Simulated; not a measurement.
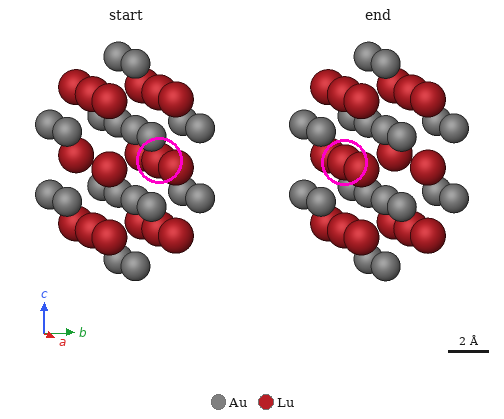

The two relaxed end points of a path for a defect cell of composition Lu7Au8 with a Lu vacancy (15 atoms in the cell). Style: spheres-only. Shown: the atoms within 5.9 Å of the middle of the path, slightly off an axis. The moving atom is ringed, with any periodic copies.

Level of theory: DFT, PAW plane waves, LDA.

Input
```yaml
crystal:
  lattice:
    - [6.926494, 0.0, 0.0]
    - [0.0, 6.926494, 0.0]
    - [0.0, 0.0, 6.926494]
  atoms:
    - { symbol: Au, position: [-0.00085926, 0.00198693, -0.00377091] }
    - { symbol: Lu, position: [0.24982044, 0.25259263, 0.25142865] }
    - { symbol: Au, position: [-0.00168869, 0.00015929, 0.49488349] }
    - { symbol: Lu, position: [0.25549848, 0.24370406, 0.75381307] }
    - { symbol: Au, position: [-0.00297652, 0.50219184, 0.00563618] }
    - { symbol: Lu, position: [0.24537355, 0.74850012, 0.25229879] }
    - { symbol: Au, position: [0.00063329, 0.49965496, 0.49417047] }
    - { symbol: Lu, position: [0.25400614, 0.7485185, 0.74772483] }
    - { symbol: Au, position: [0.50352715, -0.00018884, -0.00371301] }
    - { symbol: Lu, position: [0.75047051, 0.24952752, 0.252527] }
    - { symbol: Au, position: [0.5002266, 0.00403259, 0.50107606] }
    - { symbol: Lu, position: [0.75027675, 0.24652175, 0.74976029] }
    - { symbol: Au, position: [0.49875535, 0.502263, 0.00023481] }
    - { symbol: Au, position: [0.50090371, 0.49875418, 0.4994842] }
    - { symbol: Lu, position: [0.75241898, 0.74600068, 0.75074902] }
kpoints:
  mp_grid: { grid: [2, 2, 2] }
magnetization:
  spin_polarized: false
scf:
  occupations: { method: fermi_dirac, width: 0.1 }
hamiltonian:
  pseudopotentials: { kind: paw }
  xc: lda
basis:
  ecutwfc: 420
neb:
  images: 3
  relax_end_points: true
  climbing: true
  f_tol: 0.05
  max_iterations: 40
  order_check: false
  final_atoms:
    - { symbol: Au, position: [-0.00085926, 0.00198693, -0.00377091] }
    - { symbol: Lu, position: [0.24982044, 0.25259263, 0.25142865] }
    - { symbol: Au, position: [-0.00168869, 0.00015929, 0.49488349] }
    - { symbol: Lu, position: [0.25549848, 0.24370406, 0.75381307] }
    - { symbol: Au, position: [-0.00297652, 0.50219184, 0.00563618] }
    - { symbol: Lu, position: [0.24537355, 0.74850012, 0.25229879] }
    - { symbol: Au, position: [0.00063329, 0.49965496, 0.49417047] }
    - { symbol: Lu, position: [0.25400614, 0.7485185, 0.74772483] }
    - { symbol: Au, position: [0.50352715, -0.00018884, -0.00371301] }
    - { symbol: Lu, position: [0.75144246, -0.24601686, 0.24842517] }
    - { symbol: Au, position: [0.5002266, 0.00403259, 0.50107606] }
    - { symbol: Lu, position: [0.75027675, 0.24652175, 0.74976029] }
    - { symbol: Au, position: [0.49875535, 0.502263, 0.00023481] }
    - { symbol: Au, position: [0.50090371, 0.49875418, 0.4994842] }
    - { symbol: Lu, position: [0.75241898, 0.74600068, 0.75074902] }
```

Command:
```bash
dft run input.yaml --threads 4 --pin off --max-ram 8192MiB --backend cpu --events-out ev --progress --plain --runs-dir out
```

Predict the minimum-energy path and its barrier.

The two ends have the same energy, and the highest point, image 2, lies 0.61 eV above the start. It is a vacancy jump: a nearby atom moves into the empty site and leaves its own site empty. A Lu atom travels furthest, 3.46 Å from end to end, along −b, on a straight line. At the highest image its nearest neighbour (Au) is 2.79 Å away, against 3.03 Å at the start, and the surrounding atoms stand up to 0.27 Å off the mean of their end positions. The band converged in 5 iterations. The largest component of the band force went from 1.7 to 0.027 eV/Å. The climbing image converged on the top of the path. Its curvatures weren't checked.

Energies of the converged images:

| image | path (Å) | E (eV) |
| --- | --- | --- |
| 0 | 0.00 | 0.000 |
| 1 | 0.96 | 0.297 |
| 2 | 1.92 | 0.609 |
| 3 | 2.88 | 0.298 |
| 4 | 3.84 | 0.000 |

The geometry at the top of the path:

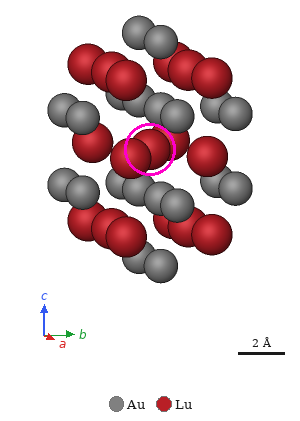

Limits of the set-up: the k-point mesh may be coarse for a cell with partly filled bands; the periodic images lie only 6.9 Å apart, so the values are limited by the cell's size.

Cost: 9.9 min on 4 threads of Arm Neoverse N1, on a shared host, peak memory 2.3 GiB.
